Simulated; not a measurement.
**Geometry relaxation, with input and output: ScH$_{2}$ (part 1 of 2)**

System: ScH$_{2}$ (Fm-3m, 3 atoms in the cell).
Method: DFT r2SCAN, scalar-relativistic, plane waves, PAW, no spin polarisation.

The structure derives from an entry of the Crystallography Open Database. It belongs to a series of runs on one base structure; here: 2 H put on empty site 2 of 1 host cells, relaxed. Figures and captions count atoms from 1; the log counts them from 0 in places.

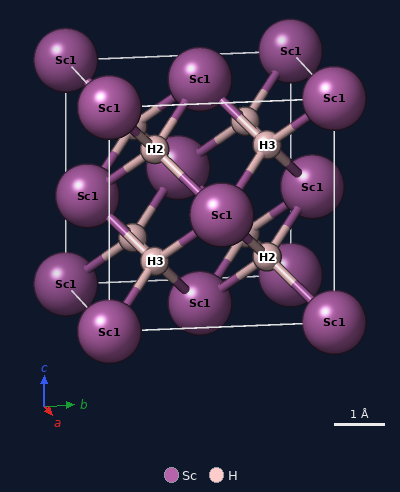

*The starting structure (ball-and-stick view of the cell 4 times as large as that of the calculation, set on its symmetry axes, seen slightly off an axis; atoms are numbered from 1 in the order of the input). An atom can appear more than once, as a periodic image.*

Near neighbours in the periodic cell (some may lie outside the picture): Sc has 8 H at 2.01 Å; H has 4 Sc at 2.01 Å.

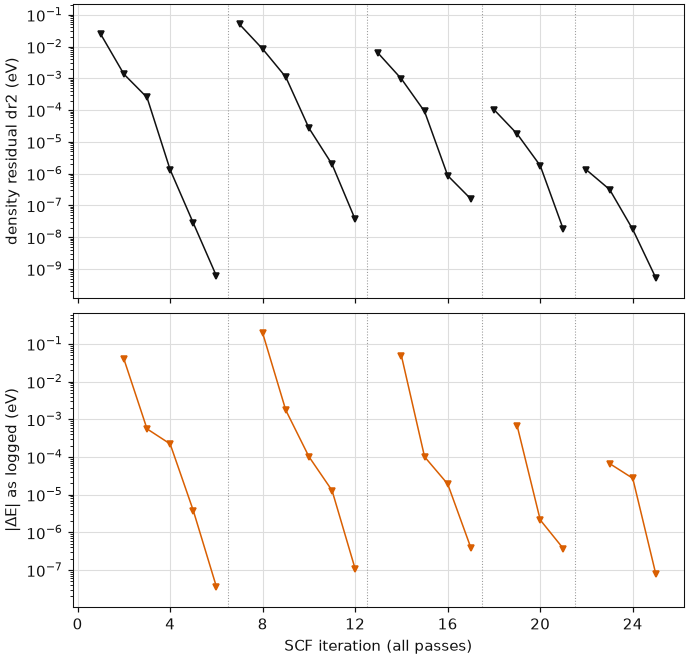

*Convergence of the self-consistent field: density residual dr2 and size of the energy change against the SCF iteration. The dotted lines part the SCF passes of the relaxation: geometry steps, rejected trials and re-solves on a re-selected basis.*

The 5 passes take 4 to 6 iterations each, 25 in all.

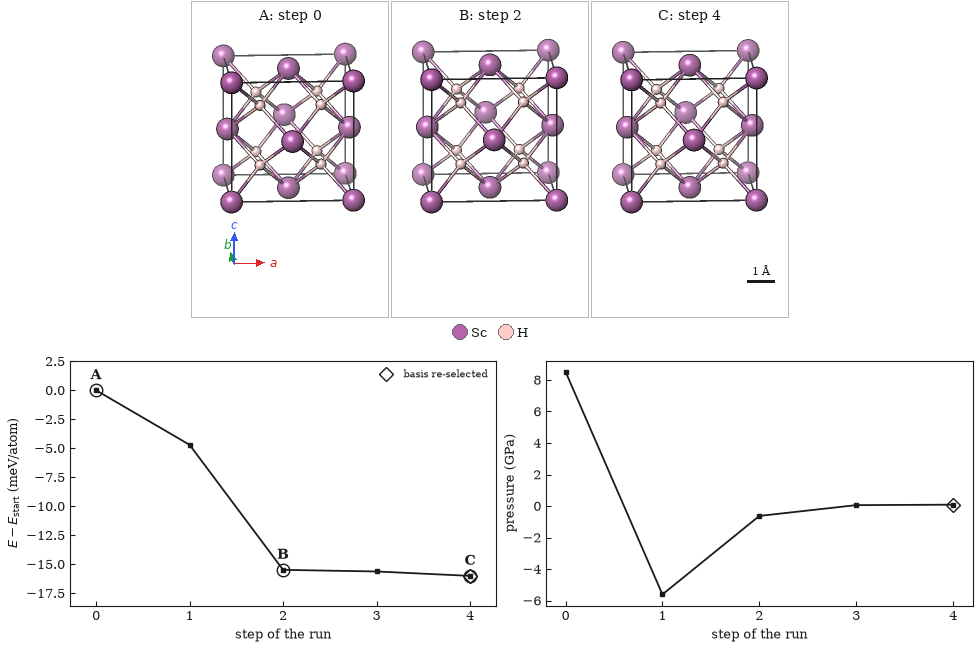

*Frames of the relaxation (ball-and-stick view of the cell 4 times as large as that of the calculation, set on its symmetry axes, seen at an oblique angle) above the curves, on which the letters mark them (the first geometry is step 0 here and step 1 in the log).*

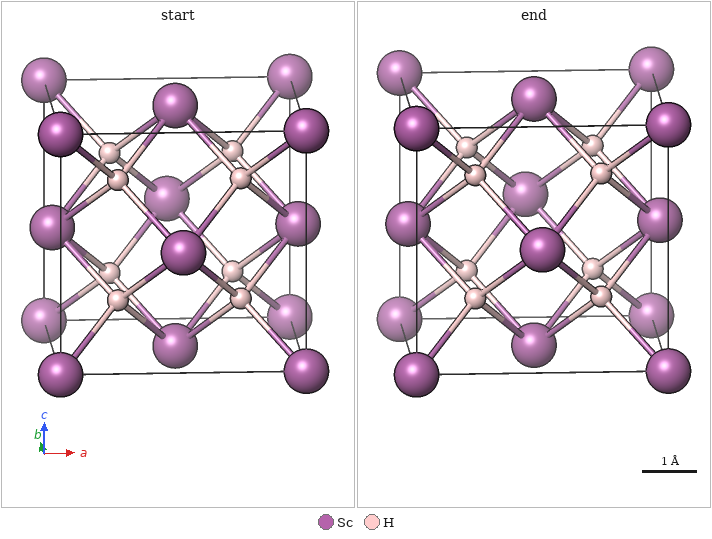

*Before (left) and after (right) the relaxation, at one scale (ball-and-stick view of the cell 4 times as large as that of the calculation, set on its symmetry axes, seen at an oblique angle).*

The atoms keep their places relative to the cell (all moves are under 0.005 Å). The drawn cell changes as follows: a = b = c 4.649 → 4.763 Å (+2.5 %); the volume changes by +7.5 %. Among the contacts that change: Sc1–H2 2.013 → 2.062 Å. The space group stays Fm-3m (No. 225). Over 3 geometry steps the energy falls by 15.6 meV per atom. All forces vanish by symmetry, so only the cell relaxes. Pressure: 8.52 GPa at the start and 0.09 GPa at the end. A last SCF at the same geometry on a re-selected plane-wave basis shifts the energy by −0.4 meV per atom. (Atoms are counted from 1 in the order of the input.)

The input that produced these results follows, with the program's output.

### Input
```yaml
crystal:
  lattice:
    - [0.0, 2.3243077986, 2.3243077986]
    - [2.3243077986, 0.0, 2.3243077986]
    - [2.3243077986, 2.3243077986, 0.0]
  atoms:
    - { symbol: Sc, position: [0.0, 0.0, 0.0] }
    - { symbol: H, position: [0.25, 0.25, 0.25] }
    - { symbol: H, position: [0.75, 0.75, 0.75] }
basis:
  ecutwfc: 500
kpoints:
  mp_grid: { grid: [8, 8, 8] }
hamiltonian:
  xc: r2scan
scf:
  occupations: { method: gaussian, width: 0.1 }
output:
  forces: true
  stress: true
  eigenvalues: true
relax:
  adjacent_minimum: "off"
  f_tol: 0.0325
  max_steps: 70
  cell: { stress_tol: 0.24 }
```

Launched with:
```bash
dft run input.yaml --threads 2 --pin off --max-ram 5120MiB --backend cpu --events-out ev --progress --plain --runs-dir out
```

### The program's output
```
Engine: dft, x86_64-unknown-linux-gnu
Pseudopotentials: kind: paw
Pseudopotential: Sc, paw, valence charge 11, recommended cutoff 500 eV (meta_gga), Sc.paw
Pseudopotential: H, paw, valence charge 1, recommended cutoff 500 eV (meta_gga), H.paw
Functional definition: r2SCAN
  parameter k0 = 0.174
  parameter k1 = 0.065
  parameter a1 = 4.9479
  exchange = r2scan_x(k0 = k0, k1 = k1, a1 = a1)
  correlation = r2scan_c
Crystal: 3 atoms, lattice volume = 25.114 Å³
Basis set: ecut = 500 eV, 609 PW (Γ), exchange–correlation on 96×96×96 points (64 copies of the dense FFT grid, shifted against one another)
Bands: 11, of which v1, the nominal top of the filled ones, is band 7 counted from 1 (6 counted from 0)
Symmetry: 48 space group operations
Space group: Fm-3m (ITA 225), of the structure as read, at distance tolerance 2.9e-5 Å
k-points: 29 of 512
Non-local potential: Sc, projectors of the file, l = 0: 3, l = 1: 2, l = 2: 3, l = 3: 1
Non-local potential: H, projectors of the file, l = 0: 2, l = 1: 1
PAW form: soft (Blöchl's): semilocal exchange-correlation on the pseudo side does not see the compensation charge
PAW frozen core: Sc, regenerated for the run's functional (the file was generated under x = pbe(κ = 0.804, μ = 0.2195149727645171), c = pbe(β = 0.06672455060314922))
PAW one-centre angular grid: Sc, 590 points (default); XC on 160 Gauss nodes
PAW one-centre angular grid: H, 302 points (default); XC on 160 Gauss nodes
Initial density: superposition of atomic densities (neutral atoms: chi_scale 0, normalization atom), corrected by the library's trained network
Initial wavefunctions: pseudopotential atomic-orbital guess
Functional: x = r2scan, c = r2scan; τ floored in thin density (d = 2e-4 eV/Å³)
SCF iter   1: F=—  HF=-2174.656402 eV  |F-HF|=—  |Δ(HF+E_count)|=         —  Δρ=1.08e-2  dr2=2.45e-2  dr2_τ=1.59e-2  ethr=1.77e-3  ⟨swp⟩=4.2  Hψ=1675  notcnv=0
preconditioner: auto → none  [insulator: Δε(μ)=0.183 eV  Ē_g=8.489 eV  σ=0.100 eV  W_gap=0.59  n_scr=8 (ndim 8)  ℏωp=16.6 eV  f_vac=0.000  D(μ)=1.46/eV (n_scr^D=14)  ε∞_Penn≈4.8]
SCF iter   2: F=—  HF=-2174.696104 eV  |F-HF|=—  |Δ(HF+E_count)|=   3.97e-2  Δρ=3.31e-3  dr2=1.36e-3  dr2_τ=3.83e-4  ethr=1.88e-4  ⟨swp⟩=2.3  Hψ=823  notcnv=0  defer=14
SCF iter   3: F=—  HF=-2174.696662 eV  |F-HF|=—  |Δ(HF+E_count)|=   5.57e-4  Δρ=1.51e-3  dr2=2.51e-4  dr2_τ=3.40e-5  ethr=1.05e-5  ⟨swp⟩=2.1  Hψ=346  notcnv=0  defer=14
SCF iter   4: F=—  HF=-2174.696883 eV  |F-HF|=—  |Δ(HF+E_count)|=   2.22e-4  Δρ=1.24e-4  dr2=1.33e-6  dr2_τ=2.75e-7  ethr=1.93e-6  ⟨swp⟩=2.0  Hψ=377  notcnv=0  defer=14
SCF iter   5: F=—  HF=-2174.696887 eV  |F-HF|=—  |Δ(HF+E_count)|=   3.80e-6  Δρ=1.13e-5  dr2=2.80e-8  dr2_τ=7.70e-9  ethr=1.02e-8  ⟨swp⟩=2.0  Hψ=464  notcnv=0  defer=14
SCF iter   6: F=-2174.696887 eV  HF=-2174.696887 eV  |F-HF|=1.54e-9  |Δ(HF+E_count)|=   3.61e-8  Δρ=2.01e-6  dr2=6.04e-10  dr2_τ=4.37e-11  ethr=2.15e-10  ⟨swp⟩=4.0  Hψ=1217  notcnv=0
SCF 1 converged in 6 iterations: F = -2174.696887 eV  dr2 = 6.04e-10
  greatest PAW one-centre occupation: 0.999 electrons in one spin orbital (limit 2), on the Sc atom at site 0 (counted from 0), in its partial waves of l = 1
relax step   1: F+E_penalty+E_count = -2174.69688732 eV  Δ(F+E_penalty+E_count) = +0.000e0 eV  max|allowed force component| = 2.168e-19 eV/Å  Δτ_max = 0.0000 Å  P = +8.521 GPa  Ω = 25.114 Å³  (6 SCF iters, dr2 threshold 1.00e-7 eV, accepted)
Crystal: 3 atoms, lattice volume = 28.758 Å³
Basis set: ecut = 500 eV, 725 PW (Γ), exchange–correlation on 96×96×96 points (64 copies of the dense FFT grid, shifted against one another)
Initial density: handed on by an earlier stage of this run
Initial wavefunctions: those handed on with the density
iter 1 solved again at ethr=3.86e-4 eV; its pass at ethr=3.10e-3 eV (dr2=5.01e-2 eV) is discarded
SCF iter   1: F=—  HF=-2174.519849 eV  |F-HF|=—  |Δ(HF+E_count)|=         —  Δρ=1.35e-2  dr2=5.03e-2  dr2_τ=1.28e-1  ethr=3.86e-4  ⟨swp⟩=1.0  Hψ=2052  notcnv=0
preconditioner: auto → none  [insulator: Δε(μ)=0.218 eV  Ē_g=7.326 eV  σ=0.100 eV  W_gap=0.64  n_scr=8 (ndim 8)  ℏωp=15.5 eV  f_vac=0.000  D(μ)=1.52/eV (n_scr^D=14)  ε∞_Penn≈5.5]
SCF iter   2: F=—  HF=-2174.712626 eV  |F-HF|=—  |Δ(HF+E_count)|=   1.93e-1  Δρ=5.83e-3  dr2=8.41e-3  dr2_τ=7.16e-4  ethr=3.86e-4  ⟨swp⟩=2.0  Hψ=638  notcnv=0
SCF iter   3: F=—  HF=-2174.710886 eV  |F-HF|=—  |Δ(HF+E_count)|=   1.74e-3  Δρ=2.08e-3  dr2=1.10e-3  dr2_τ=7.49e-5  ethr=6.47e-5  ⟨swp⟩=3.0  Hψ=638  notcnv=0
SCF iter   4: F=—  HF=-2174.710988 eV  |F-HF|=—  |Δ(HF+E_count)|=   1.02e-4  Δρ=3.30e-4  dr2=2.73e-5  dr2_τ=7.14e-7  ethr=8.49e-6  ⟨swp⟩=2.0  Hψ=369  notcnv=0
SCF iter   5: F=—  HF=-2174.711001 eV  |F-HF|=—  |Δ(HF+E_count)|=   1.29e-5  Δρ=8.60e-5  dr2=1.97e-6  dr2_τ=6.89e-8  ethr=2.10e-7  ⟨swp⟩=2.0  Hψ=387  notcnv=0
SCF iter   6: F=-2174.711001 eV  HF=-2174.711001 eV  |F-HF|=6.57e-9  |Δ(HF+E_count)|=   1.07e-7  Δρ=1.27e-5  dr2=3.63e-8  dr2_τ=2.39e-9  ethr=2.31e-9  ⟨swp⟩=5.0  Hψ=1377  notcnv=0
SCF 2 converged in 6 iterations: F = -2174.711001 eV  dr2 = 3.63e-8
  greatest PAW one-centre occupation: 0.998 electrons in one spin orbital (limit 2), on the Sc atom at site 0 (counted from 0), in its partial waves of l = 0
relax step   2: F+E_penalty+E_count = -2174.71100124 eV  Δ(F+E_penalty+E_count) = -1.411e-2 eV  max|allowed force component| = 4.457e-19 eV/Å  Δτ_max = 0.0000 Å  P = -5.609 GPa  Ω = 28.758 Å³  energy of the carried Pulay correction = -1.817e-3 eV  (6 SCF iters, dr2 threshold 3.00e-7 eV, accepted)
Crystal: 3 atoms, lattice volume = 27.192 Å³
Basis set: ecut = 500 eV, 701 PW (Γ), exchange–correlation on 96×96×96 points (64 copies of the dense FFT grid, shifted against one another)
iter 1 solved again at ethr=4.70e-5 eV; its pass at ethr=3.10e-3 eV (dr2=6.11e-3 eV) is discarded
```

Run time: the r2SCAN cell relaxation behind this (3 atoms in its input) took 11 s of wall time on 2 threads of Intel Xeon at 2.5 GHz (Skylake/Cascade Lake), with a peak memory of 0.38 GiB. The machine was shared, and the program was a development build.
